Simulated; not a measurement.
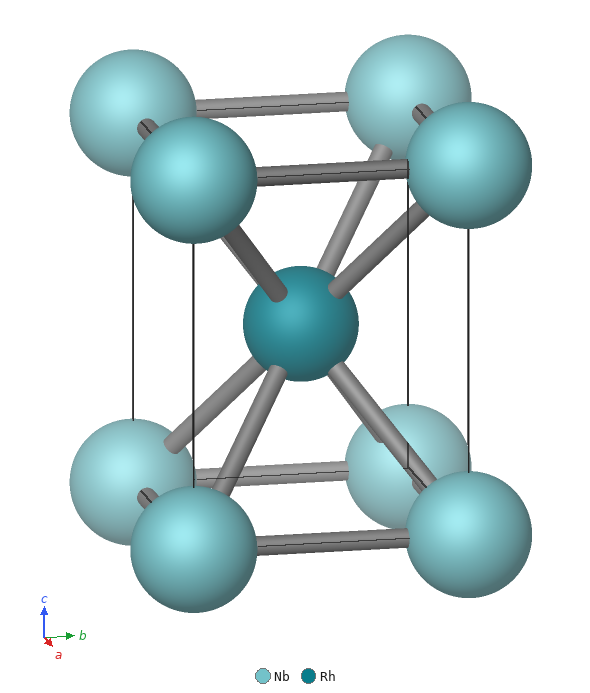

Shown here is a ball-and-stick view of the crystal, taken slightly off an axis. The conventional unit cell is drawn as a box.

NbRh, CuAu (L1₀) type, space group P4/mmm (No. 123), a = 2.863 Å, b = 2.863 Å, c = 3.874 Å, α = 90.00°, β = 90.00°, γ = 90.00°. Provenance: a structure as deposited in the Crystallography Open Database. Earlier steps of the study may have refined or changed the cell and positions. The program was used for an electronic-structure calculation on it.

This one geometry was computed with an electronic-structure code (DFT, plane waves, PAW) at four levels of theory: PBEsol, r2SCAN, PBE and PBE with spin-orbit coupling.

**Which level gives the highest pressure at this volume, and what does that say about its equilibrium volume?**

Highest: PBE (0.0 GPa) and PBE with spin-orbit coupling (0.0 GPa), which points to the largest equilibrium volume. Lowest, with the smallest volume: PBEsol (-7.9 GPa). Levels within 0.5 GPa of each other can't be told apart.

**How does the band gap change with the level of theory?**

All levels give a metal.

**Collect the results in a table.**

| level | cutoff (eV) | k-mesh of the run's cell | gap (eV) | pressure (GPa) |
| --- | --- | --- | --- | --- |
| PBEsol | 420 | 14×14×12 | metal | -7.9 |
| r2SCAN | 500 | 14×14×12 | metal | -3.6 |
| PBE | 420 | 14×14×12 | metal | 0.0 |
| PBE with spin-orbit coupling | 420 | 14×14×12 | metal | 0.0 |

Gaps are taken on the k-mesh, the band path or extra points of each run.

Wall-clock times with 2 atoms in the input: PBEsol single point, 26 s; PBE single point, 37 s; r2SCAN single point, 53 s; PBE single point with spin-orbit coupling, 66 s. They ran on one thread of Arm Neoverse V1 or Arm Neoverse V2. Launch command: `dft run input.yaml --threads 1 --pin off --max-ram 2560MiB --backend cpu --events-out ev --progress --plain --runs-dir out`. Each time covers all that its run computed. The hosts were shared, and the program was a development build.
